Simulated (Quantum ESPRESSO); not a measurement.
System: HfO₂ (space group Fm-3m).

How it was computed, with Quantum ESPRESSO 7.5: plane-wave DFT, no spin polarisation; energies at scaled volumes of the given cell, shape and fractions fixed, counted from the fit's minimum, third-order Birch-Murnaghan fit. All runs: no spin polarisation.

k mesh 9×9×9; occupations Fermi–Dirac; smearing width 0.05 eV; potentials PseudoDojo 0.4.1 SR PBE standard; wave cutoff 1143 eV; density cutoff 4572 eV.

Describe the result: the pressure against volume, with one curve for each functional. The cases: PBE + D3(BJ); rev-vdW-DF2.

The fitted equilibrium volumes, smallest first, are rev-vdW-DF2 10.776, PBE + D3(BJ) 10.788 Å³/atom. The fitted bulk moduli, smallest first, are PBE + D3(BJ) 255.5, rev-vdW-DF2 256.9 GPa. For PBE + D3(BJ), the pressure falls from 7.74 GPa at volume 10.48 Å³/atom to −19.27 GPa at 11.82 Å³/atom, and changes sign near 10.79 Å³/atom. For rev-vdW-DF2, the pressure falls from 7.46 GPa at volume 10.48 Å³/atom to −19.57 GPa at 11.82 Å³/atom, and changes sign near 10.78 Å³/atom.

PBE + D3(BJ):
```tsv
volume (Å³/atom)	pressure (GPa)
10.48	7.74
10.71	1.94
10.93	-3.27
11.15	-7.94
11.38	-12.14
11.60	-15.90
11.82	-19.27
```

rev-vdW-DF2:
```tsv
volume (Å³/atom)	pressure (GPa)
10.48	7.46
10.71	1.65
10.93	-3.56
11.15	-8.24
11.38	-12.43
11.60	-16.19
11.82	-19.57
```

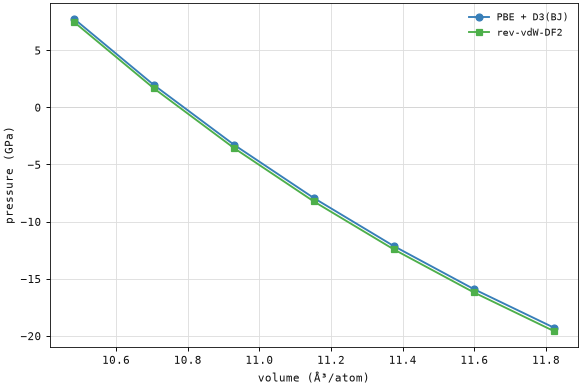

Keep in mind: potentials made for another functional (rev-vdW-DF2).

Wall-clock times with 3 atoms in the input: PBE+D3(BJ) single point (7 runs), 35 to 58 s each; rev-vdW-DF2 single point (7 runs), 93 s to 1.8 min each; PBE+D3(BJ) equation of state, 5.2 min; rev-vdW-DF2 equation of state, 12 min. They ran on one thread of Arm Neoverse V1. Launch command: `OMP_NUM_THREADS=1 pw.x -in pw.in > pw.out`. This isn't a like-for-like benchmark. The hosts were shared with other jobs.
